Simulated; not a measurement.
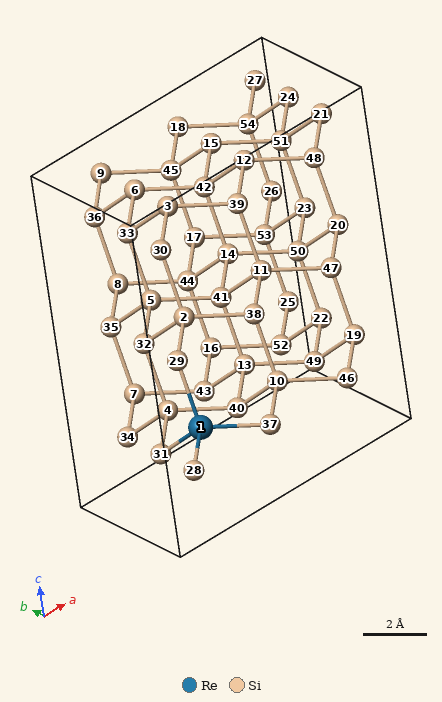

The input geometry (ball-and-stick view of the cell of the calculation, seen slightly off an axis; atoms are numbered from 1 in the order of the input). Near neighbours in the crystal (not all of them lie inside the picture): Re has 4 Si at 2.33 to 2.34 Å; Si has 4 Si at 2.34 to 2.36 Å; Si has 1 Re at 2.33 to 2.34 Å and 3 Si at 2.35 to 2.36 Å.

**Single-point calculation of ReSi53 (part 1 of 2)**

The run: single-point calculation of ReSi53 (defect cell, 54 atoms in the cell). Method and program: DFT PBE, scalar-relativistic, plane waves, PAW, spin-polarised.

The structure derives from an entry of the Crystallography Open Database. Figures and captions count atoms from 1; the log counts them from 0 in places.

## Output
```
Warning: checkpoint.read: spin seed differs: saved b9341cb73106…, current fabeab18c3a5…; the loaded state replaces the seed-built initial guess (but the starting_ns of a DFT+U solve that opens without the state's occupation matrices), so the run may converge into the producing seed's basin, or, where the symmetry group that follows from this deck's starting moments and starting_ns does not hold the saved magnetisation, lose that magnetisation at its first build. Where atoms have moved since the state was saved, this difference can also decide whether moments are moved with them. A self-consistent run of this deck without the state starts from its starting moments and, under a DFT+U term, its starting_ns
scf.n_extra_bands = 20 over 114 filled bands (N_el = 227.0): the run solves 134 bands
Engine: dft, aarch64-unknown-linux-gnu
Pseudopotentials: kind: paw
Pseudopotential: Re, paw, valence charge 15, recommended cutoff 420 eV (normal), Re.paw
Pseudopotential: Si, paw, valence charge 4, recommended cutoff 420 eV (normal), Si.paw
Functional definition: PBE
  parameter kappa = 0.804
  parameter beta = 0.06672455060314922
  exchange = pbe_x(kappa = kappa, mu = beta*pi^2/3)
  correlation = pbe_c(beta = beta)
Crystal: 54 atoms, lattice volume = 1078.977 Å³
Basis set: ecut = 420 eV, 21187 PW (Γ), exchange–correlation on 160×160×160 points (8 copies of the dense FFT grid, shifted against one another)
Bands: 134, of which v1, the nominal top of the filled ones, is band 114 counted from 1 (113 counted from 0)
Symmetry: 1 space group operations
Space group: P1 (ITA 1), of the structure as read, at distance tolerance 1.0e-4 Å
k-points: 1
Non-local potential: Re, projectors of the file, l = 0: 3, l = 1: 2, l = 2: 2, l = 3: 1
Non-local potential: Si, projectors of the file, l = 0: 2, l = 1: 2, l = 2: 2
PAW form: soft (Blöchl's): semilocal exchange-correlation on the pseudo side does not see the compensation charge
PAW one-centre angular grid: Re, 590 points (default); XC on 64 Gauss nodes
PAW one-centre angular grid: Si, 110 points (default); XC on 64 Gauss nodes
Initial density: read from a saved state, or passed on in memory by an earlier SCF of this step, an earlier step, the calling program or the single point that the run made first
Stability of the state it starts from, as read at its close in the collinear treatment: not read negative (Ritz values of 1 − χ₀K, real part plus size of imaginary part, from 0.46 to 0.91, by its mixing steps under no symmetry); its run was given moments
Initial wavefunctions: pseudopotential atomic-orbital guess
Functional: x = pbe(κ = 0.804, μ = 0.2195149727645171), c = pbe(β = 0.06672455060314922)
iter 1 solved again at ethr=2.66e-7 eV; its pass at ethr=3.10e-3 eV (dr2=6.03e-4 eV) is discarded
SCF iter   1: F=—  HF=-44549.626615 eV  |F-HF|=—  |Δ(HF+E_count)|=         —  Δρ=2.17e-6 (↑2.17e-6 ↓2.16e-6)  dr2=1.55e-8  dr2_m=4.42e-8  M=0.010 μB ∫|m|=0.010 μB  β_m=0.30  ethr=2.66e-7  ⟨swp⟩=4.0  Hψ=2134  notcnv=0
eigensolver tolerance schedule: the retry pair's looser diagonalisation over-reported the residual by 38886.53 of it (diagonalisation noise at an unbounded share of the residual, at the tolerance the schedule requests for it); recorded, not acted on — ethr = c·dr2/N_el stays at c = 1.0e-1
preconditioner: auto → Resta (q_TF=auto, 2.104 Å⁻¹)  ε∞=8.2  [insulator: Δε(μ)=0.938 eV  Ē_g=6.234 eV  σ=0.050 eV  W_gap=0.73  n_scr=168 (ndim 8)  ℏωp=16.7 eV  f_vac=0.000  D(μ)=39.53/eV (n_scr^D=330)  ε∞_Penn≈8.2]
spin=Collinear: Resta preconditioning applied to the charge; magnetization (m = ρ↑ − ρ↓) channel mixes plain (no charge-response kernel on spin).
SCF iter   2: F=—  HF=-44549.627158 eV  |F-HF|=—  |Δ(HF+E_count)|=   5.43e-4  Δρ=2.04e-6 (↑1.99e-6 ↓2.04e-6)  dr2=1.02e-8  dr2_m=3.92e-8  M=0.009 μB ∫|m|=0.010 μB  β_m=0.65  ethr=6.84e-12  ⟨swp⟩=14.0  Hψ=1357  notcnv=0
SCF iter   3: F=-44549.627158 eV  HF=-44549.627158 eV  |F-HF|=4.11e-8  |Δ(HF+E_count)|=   7.61e-8  Δρ=1.78e-6 (↑1.78e-6 ↓1.77e-6)  dr2=9.47e-9  dr2_m=3.06e-8  M=0.008 μB ∫|m|=0.009 μB  ethr=4.51e-12  ⟨swp⟩=1.5  Hψ=775  notcnv=0
SCF 1 converged in 3 iterations: F = -44549.627158 eV  dr2 = 9.47e-9
  greatest PAW one-centre occupation: 0.999 electrons in one spin orbital (limit 2), on the Re atom at site 0 (counted from 0), in its partial waves of l = 0
SCF converged after 3 iterations
Magnetization: 0.0081 μB (113.5041 up, 113.4959 down)
Absolute magnetization: 0.0086 μB (∫|ρ↑−ρ↓|, with the PAW one-centre terms)
Spin contamination: 0.0000 ħ² per cell (⟨S²⟩ above its minimum at these occupations)
Per-site moments (μB) at R_I (Å): [(9.498832353472221e-5, 0.9630763932406338), (4.041603845656283e-5, 0.9650348174264283), (4.882930913635994e-5, 0.964372483271676), (2.7059608871497742e-5, 0.9645609845103637), (7.233437182902391e-5, 0.9684505407102361), (5.5914319139697545e-5, 0.9650504316559155), (2.994153483042362e-5, 0.9641259785967814), (5.0548119214235764e-5, 0.9651479247789815), (9.965867036053485e-5, 0.9670007777478455), (5.0194937168656766e-5, 0.9664603270651329), (8.0317957712507e-5, 0.9663979047114234), (7.844762662056021e-5, 0.9668983677163111), (7.498634448698088e-5, 0.9655862972793566), (8.312581968712056e-5, 0.9670288174236545), (0.00011719165258175279, 0.9680414010657983), (5.954533038103021e-5, 0.9660886126910819), (0.00011261001324587748, 0.9685610416353171), (0.00011916734919524972, 0.9678092563620221), (6.225882158863272e-5, 0.9665606763297107), (8.134210440435198e-5, 0.9671935449707524), (0.0001124971050977578, 0.9705923581259986), (6.860457279150048e-5, 0.9662415513127769), (0.00011780319551607554, 0.9670011409495405), (0.00012211582575769614, 0.9661341997788347), (0.00010480552027821711, 0.969897420988359), (0.00011958336390699588, 0.966658597344599), (0.00011659188909013562, 0.9708719922516775), (1.7300432597665108e-5, 0.9636816890009348), (3.432832865036473e-5, 0.9632911735350125), (3.5405744481848786e-5, 0.9682326865784129), (2.3184882401847327e-5, 0.9637257893561754), (8.955711680984573e-5, 0.9667984337012333), (8.313082469135207e-5, 0.9661341997788347), (2.0737589964577037e-5, 0.969360883029195), (8.754875972528959e-5, 0.966658597344599), (4.253131708081968e-5, 0.9680783796292558), (4.29757966828457e-5, 0.9630763932406338), (0.00010660875578855375, 0.9650348174264283), (0.00010226879594962596, 0.964372483271676), (9.566659094842052e-5, 0.9645609845103637), (0.00012782440304643904, 0.9698973891109275), (0.00010809938506560982, 0.9650504316559155), (9.407751750404912e-5, 0.9641259785967814), (0.00011078295482113371, 0.9651479247789815), (0.00011564634462771249, 0.9670007777478455), (4.445241876619316e-5, 0.9668250664541689), (9.907983832509161e-5, 0.9663979047114234), (6.125418124729946e-5, 0.9668983677163111), (8.693726927288166e-5, 0.9655862972793566), (0.00010511750314771603, 0.9662415513127769), (0.00010730950981336901, 0.9680414010657983), (5.0808861914332236e-5, 0.9668495727261678), (0.00011194294491917335, 0.9685610416353171), (0.00010505389457079321, 0.9678092563620221)]
Free energy (F): -44549.627158 eV
Harris-Foulkes:  -44549.627158 eV  (|F-HF|=4.11e-8)
Internal energy: -44549.577747 eV  (E = F + TS)
E sigma→0 (E₀):  -44549.602453 eV
Entropy (-TS):   -0.049411 eV (-0.915 meV/atom)
Fermi energy:    6.332940 eV
--- Per-component energies (eV) ---
  E_band       = -0.638693
  E_kinetic    = 2719.740915
  E_local      = -3882.737423  (includes V_loc(G=0)·N_el)
  E_nonlocal   = 1427.802976
  E_hartree    = 1401.092229
  E_xc         = -3330.527864
  E_vxc        = -2784.683916  (∫ρ·V_xc dr)
  E_paw        = -35845.201132  (= ΣΔE_a)
  E_vpaw       = -282.951717  (= ΣTr[D̂ρ^β])
  E_aug_tail   = 0.000225  (compensation charges beyond the density's cutoff)
  E_ewald      = -7039.747673
  E_smearing   = -0.049411  (= −TS)
  E_closure    = 0.000000  (closes the sum)
  Σ components = -44549.627158   (vs F -44549.627158, Δ=0.00e0)
--- Forces (eV/Å), atoms counted from 1 ---
  atom   1  Re     0.00681993    -0.01583465    -0.00728574
  atom   2  Si     0.00120456     0.00758493    -0.00833532
  atom   3  Si     0.00404458    -0.02146342    -0.01182046
  atom   4  Si     0.02095127    -0.02364954     0.00322417
  atom   5  Si    -0.00247651     0.01448862    -0.00409686
  atom   6  Si    -0.00748163    -0.01258015     0.00116998
  atom   7  Si     0.00463813    -0.02657714    -0.02574562
  atom   8  Si    -0.00239538     0.00292256    -0.00592328
  atom   9  Si     0.02417785    -0.02199832    -0.02585176
  atom  10  Si     0.01146538    -0.01571301     0.00596339
  atom  11  Si     0.00317743    -0.00054740     0.00692953
  atom  12  Si     0.00998553    -0.01081827    -0.00943871
  atom  13  Si     0.02699654    -0.00406018    -0.00381186
  atom  14  Si    -0.02040099     0.00501902     0.01150092
  atom  15  Si     0.01699667    -0.00533867     0.00463771
  atom  16  Si    -0.00016727    -0.01689223     0.00401854
  atom  17  Si     0.00124172     0.01586591    -0.00272650
  atom  18  Si     0.00895025    -0.01188169    -0.01141436
  atom  19  Si     0.00984003    -0.01440257    -0.00740073
  atom  20  Si    -0.00657253    -0.01384055    -0.00534989
  atom  21  Si    -0.00800519    -0.02190037    -0.01610108
  atom  22  Si     0.00485918    -0.00944683     0.00048023
  atom  23  Si    -0.00150447     0.01916683     0.00221566
  atom  24  Si     0.02412523     0.00614816    -0.01359735
  atom  25  Si     0.01509873    -0.04158806    -0.01666567
  atom  26  Si     0.00366458     0.01255446    -0.00698103
  atom  27  Si     0.01237802    -0.01065804     0.00011955
  atom  28  Si     0.00576467     0.02448133     0.01850115
  atom  29  Si    -0.00732472     0.00996556     0.01321981
  atom  30  Si    -0.00487376     0.01588792     0.00827354
  atom  31  Si    -0.01221938     0.02558594    -0.00840362
  atom  32  Si     0.00005385    -0.00688629     0.00170054
  atom  33  Si    -0.01618744     0.00094513     0.02287634
  atom  34  Si    -0.02679413     0.02726335     0.02172014
  atom  35  Si     0.00056155     0.00271504     0.01113835
  atom  36  Si     0.00967549     0.01237197     0.00604885
  atom  37  Si    -0.01334287     0.01014878     0.00862499
  atom  38  Si     0.00034936     0.00570038    -0.00030658
  atom  39  Si    -0.01273167     0.01250991     0.00321323
  atom  40  Si    -0.01568822     0.00679834     0.00540622
  atom  41  Si     0.00150884    -0.01419955    -0.00405231
  atom  42  Si     0.00480308     0.00331824    -0.00562357
  atom  43  Si    -0.03132736     0.01607822    -0.00032442
  atom  44  Si     0.01033503     0.00494643    -0.00715936
  atom  45  Si    -0.02543111     0.01659645     0.01748183
  atom  46  Si    -0.00429563     0.03140808     0.00763199
  atom  47  Si     0.00145266    -0.01177095    -0.00638409
  atom  48  Si     0.00415226     0.03044285     0.00659323
  atom  49  Si    -0.02119433     0.00036340     0.00823805
  atom  50  Si     0.02410535    -0.01992628    -0.01231880
  atom  51  Si    -0.00633374    -0.00890922     0.00945280
  atom  52  Si    -0.00908502     0.02739667     0.01336606
  atom  53  Si     0.00340452    -0.00386121    -0.00205126
  atom  54  Si    -0.02094909    -0.00393102     0.00542486
  max |Σ_I F_I| component: 1.44e-6 eV/Å
--- Band table (eV) ---
```

The run behind this (54 atoms in its input, 3 SCF iterations) took 76 s of wall time on 4 threads of Arm Neoverse N1, with a peak memory of 1.3 GiB. Launch command: `dft run input.yaml --threads 4 --pin off --max-ram 10240MiB --backend cpu --events-out ev --progress --plain --runs-dir out`. The host was shared, so the time is rough. The program was a development build.
